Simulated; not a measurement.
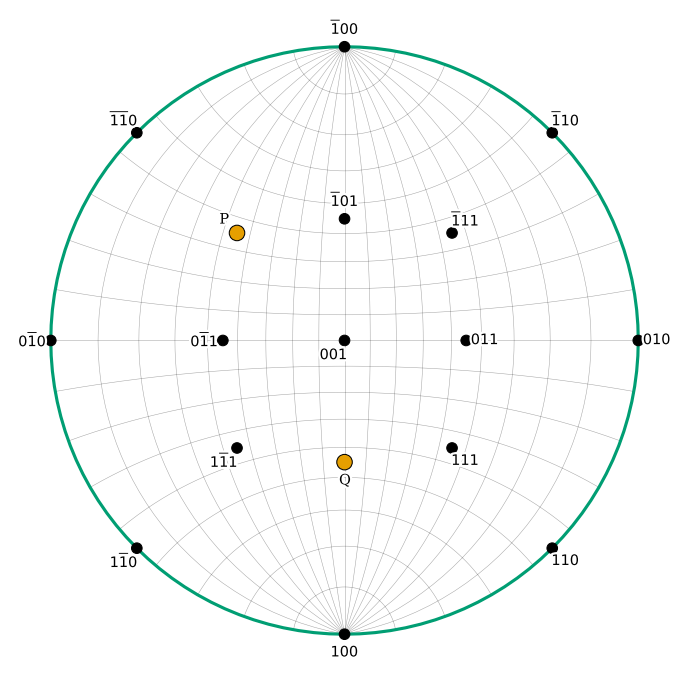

Crystal: LuNi2, a calculation's input that goes back to an entry of the Crystallography Open Database (an earlier step may have relaxed or displaced it). Stereographic projection of plane normals (upper hemisphere) centred on (0 0 1). Geometry calculated from the standardised cell; symmetry tolerance 0.002 Å.

a = 7.083 Å, b = 7.083 Å, c = 7.083 Å, α = 90.00°, β = 90.00°, γ = 90.00°.

**Index the poles marked P, Q.**

P is (−1 −1 1), 54.7° from the centre; Q is (1 0 1), 45.0° from the centre.

**Which zone does the coloured great circle trace?**

The zone [0 0 1]: its poles satisfy l = 0.

**What is the angle between the normals of (0 −1 0) and (−1 −1 0), and what are their d_hkl = 1/|g|?**

45.0°; d = 7.083 Å and 5.008 Å.

The calculation behind this (6 atoms in its input) needed 3.6 min of wall time on 2 threads (processor not recorded). The program was a development build.
